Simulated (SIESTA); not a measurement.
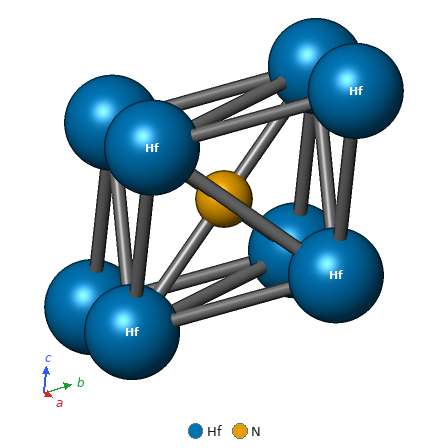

System: HfN, space group Fm-3m (No. 225). The picture shows the cell.

Starting cell:
```
CELL_PARAMETERS angstrom
0.00001 2.27273 2.27273
2.27273 0.00001 2.27273
2.27273 2.27273 0.00001
ATOMIC_POSITIONS crystal
Hf 0.00000 0.00000 0.00000
N 0.50000 0.50000 0.50000
```

Method: DFT in numerical atomic orbitals with pseudopotentials, no spin polarisation; elastic constants in Voigt order on the axes of the given cell (SIESTA 5.4.2). Level: OLYP.

- k mesh: 8×8×8
- occupations: Fermi–Dirac
- smearing width: 0.05 eV
- potentials: PseudoDojo 0.4 standard NC
- program settings: basis SZP, mesh cutoff 800 Ry

Predict the Young's modulus as a function of direction in the xy, xz and yz planes.

Over all directions E runs from 208 to 477 GPa, a ratio of 2.3. E is 477 GPa along x, y and z alike, and 208 GPa along the body diagonal x + y + z. The Hill averages are K = 260 GPa and G = 113 GPa; K/G = 2.30.

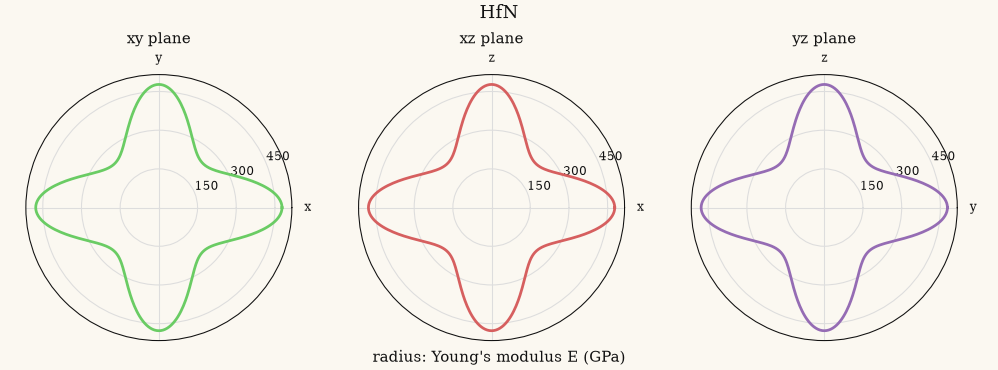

Keep in mind: short basis over semicore shells.

Time and hardware: the OLYP elastic-constant run behind this (2 atoms in its input) took 10 min of wall time on one thread of Arm Neoverse V2. The host was shared, so the time is rough.
